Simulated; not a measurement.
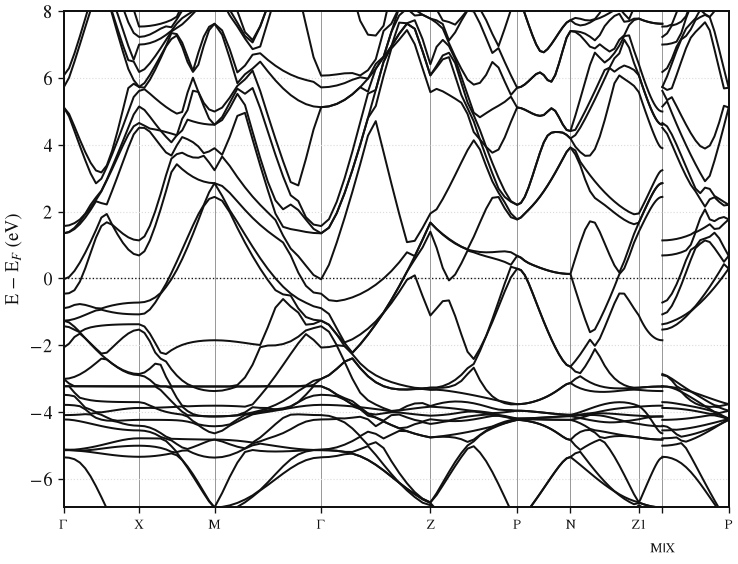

Band structure of CuAl$_{2}$, space group I4/mcm (No. 140), 6 atoms in the primitive cell (a = 6.067 Å, c = 4.877 Å (tetragonal axes)). Computed with an electronic-structure code: PBE, built-in PAW, no spin polarisation, no spin-orbit coupling, 7×7×7 k mesh, 420 eV cutoff, Fermi-Dirac smearing of 0.05 eV. Energies are counted from the Fermi level.

A metal: bands cross the Fermi level along this path. At M the nearest levels lie 1.85 eV below and 2.44 eV above the Fermi level.

Bands are joined in order of energy, so crossings between the computed points show as kinks or gaps. In reduced coordinates of the cell that was run, X is (0, 0, 0.5), M is (−0.5, 0.5, 0.5), Z is (0.412, 0.412, −0.412), P is (0.25, 0.25, 0.25), N is (0, 0.5, 0) and Z1 is (−0.412, 0.588, 0.412).

Timing: the PBE band structure behind this (6 atoms in its input) took 11 s of wall time on 2 threads of Arm Neoverse V1, with a peak memory of 0.46 GiB. The host was shared with other jobs. The program was a development build.
